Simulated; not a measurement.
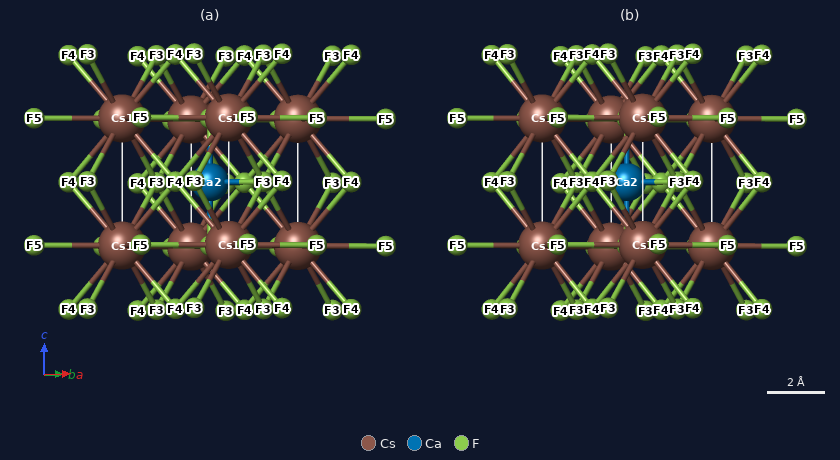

Left: crystalline CsCaF3 (built on the database structure type) at its r2SCAN-relaxed geometry. Right: the same structure after one change, at the same scale. The picture is a ball-and-stick view of the cell of the calculation, seen from a free direction.

Method: DFT, HSE06, plane waves, PAW. (plane-wave cutoff 420 eV; k-point mesh 4 × 4 × 4; occupations fixed; no spin polarisation)

Q: Which change leads from the left to the right?

A: The cell is strained by −5.8 % along a and none across it (volume −5.8 %). The atoms were relaxed with r2SCAN under that strain, and this is a single point on that geometry.

Q: How do the computed properties respond?

A: It costs 32.7 meV per atom. Pressure: 1.1 GPa before, 5.2 GPa after. The principal stresses (compression positive) are 9.7 GPa along a and 3.0 GPa across it. All forces vanish by symmetry. Some distances before and after: Ca–F 2.258 → 2.128 to 2.258 Å, Cs–F 3.193 → 3.103 to 3.193 Å. The space group (tolerance 0.01 Å) goes from Pm-3m (No. 221) to P4/mmm (No. 123).

Run times: of two timed runs behind this (HSE06 single point; inputs of 5 atoms), the shorter took 32 s of wall time and the longer 35 s, on 4 threads of Arm Neoverse V1. The hosts were shared, and the program was a development build.
